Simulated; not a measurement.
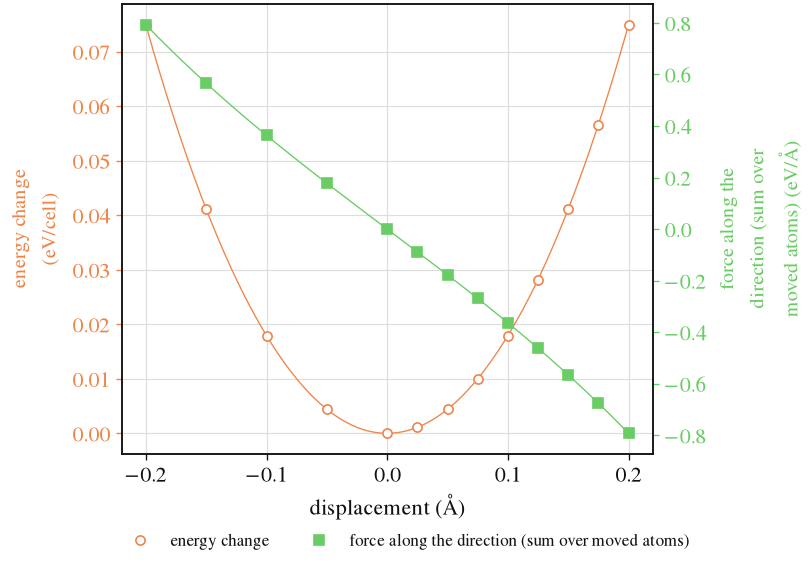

The plot gives the computed energy change and force along the direction (sum over moved atoms) against displacement for SrTiO₃, space group Pm-3m (No. 221).

Starting cell:
```yaml
crystal:
  lattice:
    - [3.89112, 0.00000, 0.00000]
    - [0.00000, 3.89112, 0.00000]
    - [0.00000, 0.00000, 3.89112]
  atoms:
    - { symbol: Sr, position: [0.00000, 0.00000, 0.00000] }
    - { symbol: Ti, position: [0.50000, 0.50000, 0.50000] }
    - { symbol: O, position: [0.00000, 0.50000, 0.50000] }
    - { symbol: O, position: [0.50000, 0.00000, 0.50000] }
    - { symbol: O, position: [0.50000, 0.50000, 0.00000] }
```

How it was computed, with an electronic-structure code: all atoms of one element of a crystal moved along a line, all else fixed, by plane-wave density functional theory with PAW datasets, free energies less that of the undisturbed cell; scalar-relativistic. Level: PBEsol, no spin polarisation.

wave cutoff 420 eV; k mesh 8×8×8; occupations Gaussian; smearing width 0.05 eV; k shift (0, 0, 0) (mesh steps); start relaxed; moved element Sr; direction (0, −0.7071, −0.7071) (Cartesian unit vector).

The points at displacement −0.15, −0.05, 0.1 and 0.2 follow from computed ones by symmetry.

> Is the starting structure at a minimum along this coordinate?

Yes: the energy rises on both sides of the starting structure, which is therefore a minimum along this path.

> How does the force along the direction (sum over moved atoms) vary with displacement?

It falls from 0.79 eV/Å at displacement −0.200 Å to −0.79 eV/Å at 0.200 Å, and changes sign near 0.000 Å.

> What does the calculation give for the harmonic force constant k (E = k x²/2 near the start)?

3.53 eV/Å².

Cost: 9 of the runs behind this (PBEsol single point; inputs of 5 atoms) took 4.3 to 17 s of wall time each (median 16 s), on one thread of Arm Neoverse V1. Launch command: `dft run input.yaml --threads 1 --pin off --max-ram 2560MiB --backend cpu --events-out ev --progress --plain --runs-dir out`. The hosts were shared with other jobs. The program was a development build.
